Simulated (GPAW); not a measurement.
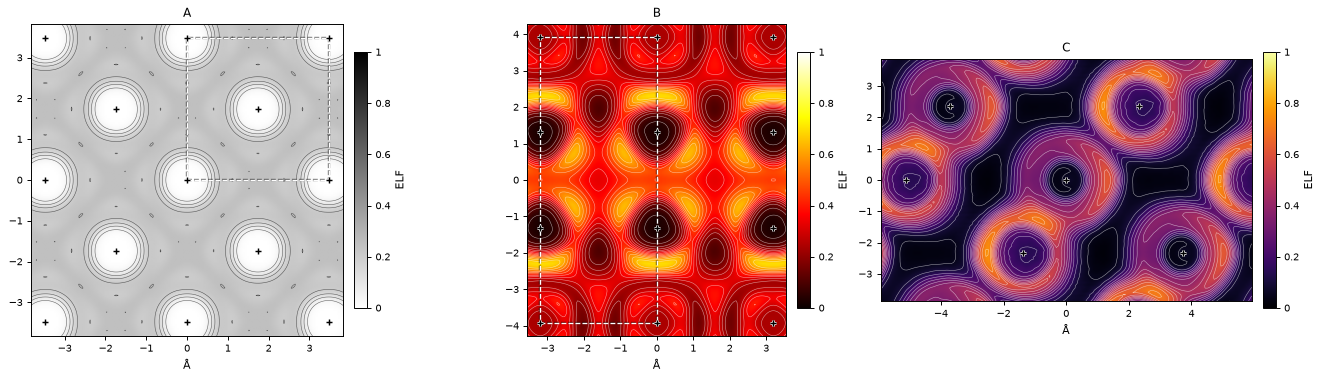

The ELF of 3 systems, each on a plane through atoms (crosses mark nuclei in the plane).

Method: Kohn-Sham DFT of a periodic cell, PBE, GPAW PAW data sets (gpaw-data 1.2.1) in GPAW 26.7.0.

System 1: Si₂Mo, the (010) plane of the conventional cell. Space group I4/mmm; computed pressure about 3 GPa in this cell.

```
Mo Si
1.0
     3.20000    0.00000    0.00000
     0.00000    3.20000    0.00000
     0.00000    0.00000    7.86100
Mo Si
2 4
Direct
  0.00000 0.00000 0.00000
  0.50000 0.50000 0.50000
  0.00000 0.00000 0.66700
  0.50000 0.50000 0.16700
  0.00000 0.00000 0.33300
  0.50000 0.50000 0.83300
```

System 2: SbAs, the (110) plane of the conventional cell. Space group R3m; a cell that goes back to a database of computed crystals (as listed there, or changed since), not necessarily the ambient phase.

```xyz
6
Lattice="4.0654 0.0000 0.0000 -2.0327 -3.5208 0.0000 0.0000 0.0000 -11.1498" Properties=species:S:1:pos:R:3 pbc="T T T"
Sb    0.0000   -2.3472   -9.9876
Sb    2.0327   -1.1736   -6.2710
Sb    0.0000    0.0000   -2.5544
As    0.0000    0.0000   -8.5954
As    0.0000   -2.3472   -4.8788
As    2.0327   -1.1736   -1.1621
```

System 3: Ni, the (010) plane of the conventional cell. Space group Fm-3m; a cell that goes back to a database of computed crystals (as listed there, or changed since), not necessarily the ambient phase; computed pressure about 10 GPa in this cell; spin-polarised.

```
Ni
1.0
     3.47515    0.00000    0.00000
     0.00000    3.47515    0.00000
     0.00000    0.00000    3.47515
Ni
4
Direct
  0.00000 0.00000 0.00000
  0.50000 0.50000 0.00000
  0.50000 0.00000 0.50000
  0.00000 0.50000 0.50000
```

Which map belongs to which system?

Answer. Panel A is system 3, Ni: the plane holds Ni. Ni–Ni (2.46 Å): the ELF is about 0.25 at the midpoint (no localised pair shows between them). Panel B is system 1, Si₂Mo: the plane holds Mo and Si. Si–Mo (2.62 Å): the ELF peaks at about 0.70 between the atoms. Panel C is system 2, SbAs: the plane holds Sb and As. Sb–As (2.73 Å): the ELF peaks at about 0.70 between the atoms.

Cost: 3 timed runs behind this (PBE single point) needed 18 s to 2.7 min of wall time each, on one thread of Arm Neoverse V2 or Intel Xeon 6975P-C (Granite Rapids). The hosts were shared with other jobs.
